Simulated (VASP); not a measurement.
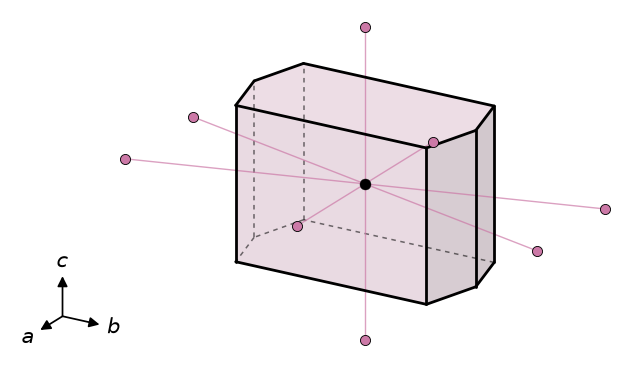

Crystal: FeO2, a cell listed in the Materials Project, as set up for an electronic-structure calculation. The Wigner–Seitz cell of the crystal's lattice, with lines to the lattice points that define its faces. The drawing is computed from the coordinates (standard cell, symmetry found to 0.002 Å).

a = 3.045 Å, b = 11.129 Å, c = 3.897 Å, α = 90.00°, β = 90.00°, γ = 90.00°; lattice centring C.

Which of Fedorov's five parallelohedra is it?

A hexagonal prism: 8 faces (6 with 4 edges, 2 with 6 edges), 18 edges, 12 vertices. Its volume is that of the primitive cell, 66.0 Å³.

Which lattice vectors do the faces bisect?

```csv
example,length (Å),faces,edges of each,area (Å²)
a,3.04,2,4,20.1
c,3.90,2,6,16.9
1/2 a + 1/2 b,5.77,4,4,6.2
```

Time and hardware: the PBE single point behind this (6 atoms in its input) took 16 min on one MPI rank of Intel Xeon Platinum 8488C (Sapphire Rapids). The command was `mpirun -np 1 vasp_std > vasp.out`. The host was shared with other jobs, which can slow a run.
